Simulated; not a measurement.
## Electronic structure of KBr in real space

Input file:

```
crystal:
  lattice:
    - [0.0, 3.33365625, 3.33365625]
    - [3.2925, 0.04115625, 3.2925]
    - [3.2925, 3.2925, 0.04115625]
  atoms:
    - { symbol: K, position: [0.0, 0.0, 0.0] }
    - { symbol: Br, position: [0.5, 0.5, 0.5] }
basis:
  ecutwfc: 500
kpoints:
  mp_grid: { grid: [6, 6, 6] }
hamiltonian:
  xc: r2scan
scf:
  occupations: { method: gaussian, width: 0.05 }
output:
  forces: true
  stress: true
  eigenvalues: true
  write_density: true
  write_potential: true
  elf: true
  volumetric_format: npy
```

Command:

```sh
dft run input.yaml --threads 1 --pin off --max-ram 2560MiB --backend cpu --events-out ev --progress --plain --runs-dir out
```

Below, planes, directions and counts refer to the conventional cell (a = 4.60 Å, b = 4.71 Å, c = 6.58 Å, α = 90.00°, β = 90.00°, γ = 90.00°).

Space group Immm; changed on purpose from its base cell (strain +0.0250 x Voigt [0, 0, 0, 1, 0, 0], atoms carried along).

These are results of DFT r2SCAN, scalar-relativistic, plane waves, PAW, not measurements.

The density is the valence pseudo-density of a PAW calculation; it isn't the true density close to the nuclei.

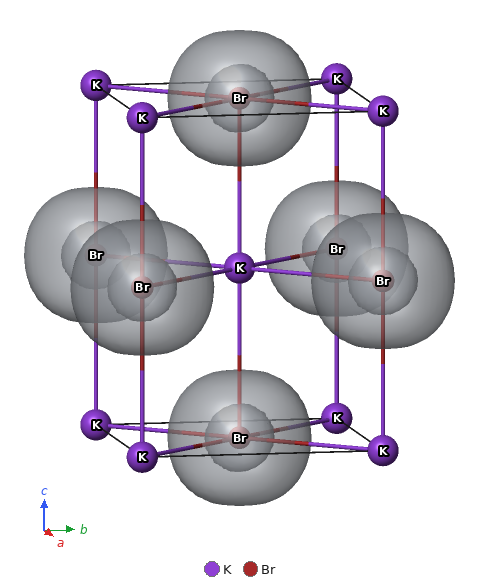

Figure 1. Isosurface of the ELF at 0.75 (grey), seen slightly off an axis. Only the valence region is drawn (cores and ρ < 0.01 e/Å³ removed). Sticks mark near contacts.

Question: Where are the electrons localised?

Answer: The ELF exceeds this value in two regions wrapped around Br (the valence shell of each), counted in one cell of 4 atoms. Any copies at cell faces, edges or corners count once.


K–Br (3.29 Å): the ELF is about 0.10 at the midpoint: an ionic contact with no shared pair.

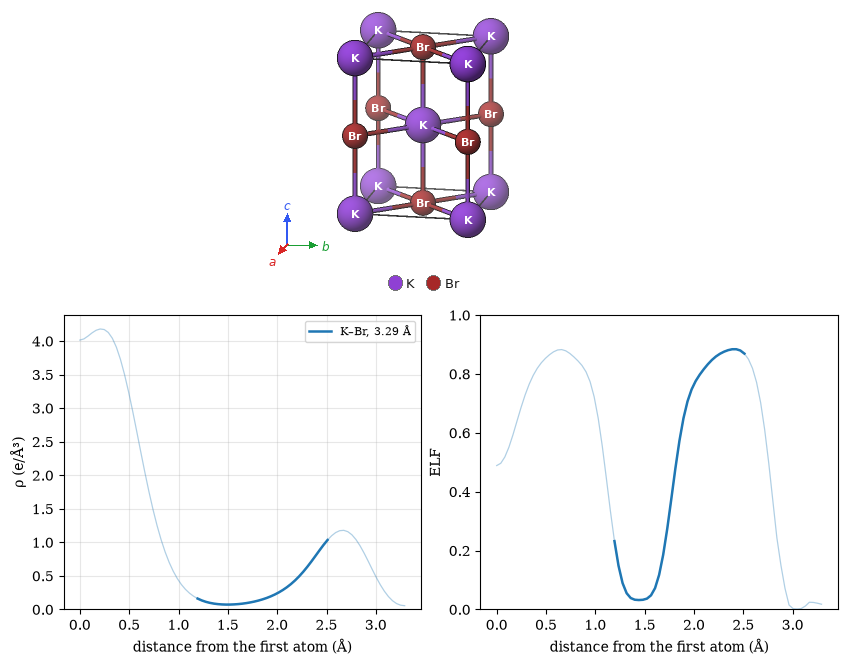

Figure 2. Valence electron density and ELF along straight lines between neighbouring atoms. Thin, pale parts lie inside the atomic spheres. The structure is drawn too.

Question: What can be read from the curves?

Answer: K–Br (3.29 Å): the density is about 0.09 e/Å³ at the midpoint, with its minimum of 0.07 e/Å³ about 1.5 Å from K; the ELF is about 0.10 at the midpoint; a closed-shell, largely ionic contact.

Question: Does the calculation make it a metal, or give it a gap?

Answer: It is gapped, with a Kohn–Sham gap of 5.1 eV on the k-point mesh, an upper bound to the gap of this method.

Timing: the r2SCAN single point behind this (2 atoms in its input) took 15 s of wall time on one thread of Arm Neoverse N1, with a peak memory of 0.52 GiB. The host was shared, so the time is rough. The program was a development build.
